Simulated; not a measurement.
**CoSi2: density, localisation and related maps**

Input file:

```
crystal:
  lattice:
    - [0.0, 2.6801763726, 2.6801763726]
    - [2.6801763726, 0.0, 2.6801763726]
    - [2.6801763726, 2.6801763726, 0.0]
  atoms:
    - { symbol: Co, position: [0.0, 0.0, 0.0] }
    - { symbol: Si, position: [0.2576487504, 0.2423512496, 0.2423512496] }
    - { symbol: Si, position: [0.7423512496, 0.7576487504, 0.7576487504] }
basis:
  ecutwfc: 520.0
kpoints:
  mp_grid: { grid: [12, 12, 12] }
hamiltonian:
  xc: pbe
  pseudopotentials: { kind: paw, paw: { folder: soft_1 } }
scf:
  occupations: { method: gaussian, width: 0.15 }
output:
  forces: true
  stress: true
  eigenvalues: true
  write_density: true
  write_potential: true
  elf: true
  volumetric_format: npy
```

Launched as:

```sh
dft run input.yaml --threads 2 --pin off --max-ram 4096MiB --backend cpu --events-out ev --progress --plain --runs-dir out
```

Below, planes, directions and counts refer to the conventional cell (a = 3.79 Å, b = 3.79 Å, c = 5.36 Å, α = 90.00°, β = 90.00°, γ = 90.00°).

Space group Immm; a point of a scan over the structure, not its minimum; not relaxed (largest force 0.5 eV/Å); computed without spin polarisation; PAW files of the earlier set (soft_1).

Computed with an electronic-structure code, DFT PBE, scalar-relativistic, plane waves, PAW.

In a PAW calculation such maps are meaningful between the atoms, not at the nuclei.

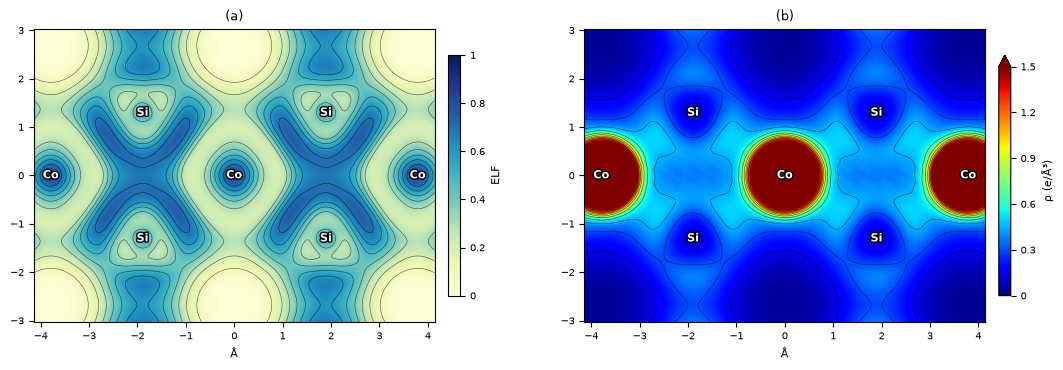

Figure 1. (a) ELF; (b) valence charge density (pseudo) on the (010) plane of the conventional cell.

Read the bonding off the picture.

- Atoms in the plane: Co and Si.
- Co–Si (2.30 Å): ρ at the midpoint is about 0.51 e/Å³; the ELF peaks at about 0.75 in the valence shell of Si, 0.9 Å from its nucleus, and is about 0.50 at the midpoint.
- Between the atoms the lowest density in this plane is 0.03 e/Å³.
- The features right at Co lie inside the PAW spheres, where the map follows smoothed inner orbitals and isn't to be read closely.

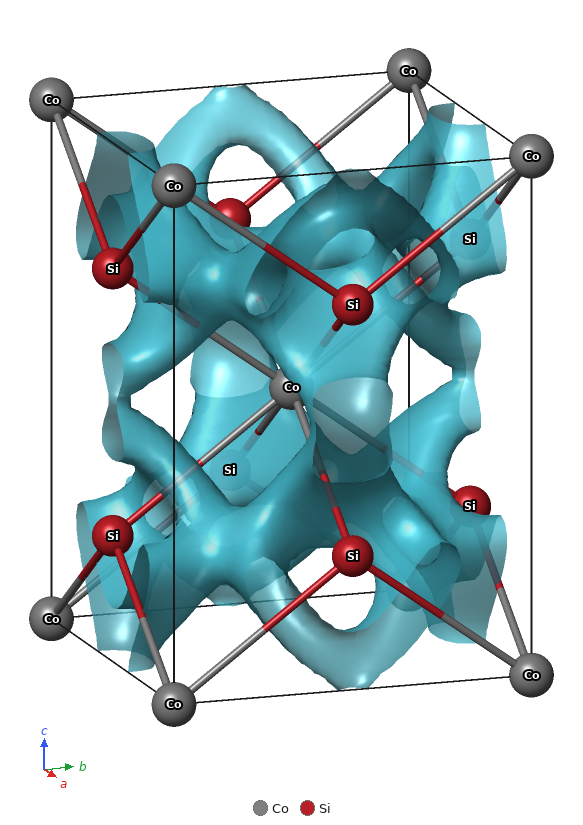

Figure 2. Isosurface of the ELF at 0.6 (cyan), seen slightly off an axis. Core shells and regions of very low density are left out. Sticks mark near contacts.

Describe the localisation domains.

The ELF exceeds this value in one network that runs through the whole crystal, counted in one cell of 6 atoms. Any copies at cell faces, edges or corners count once.


 Co–Si (2.35 Å): the ELF peaks at about 0.75 in the valence shell of Si, 0.9 Å from its nucleus, and is about 0.50 at the midpoint.

Metal or insulator at this level of theory?

It has no gap at the Fermi level at this level of theory.

The PBE single point behind this (3 atoms in its input) took 16 s of wall time on 2 threads of Arm Neoverse N1, with a peak memory of 0.48 GiB. The host was shared, and the program was a development build.
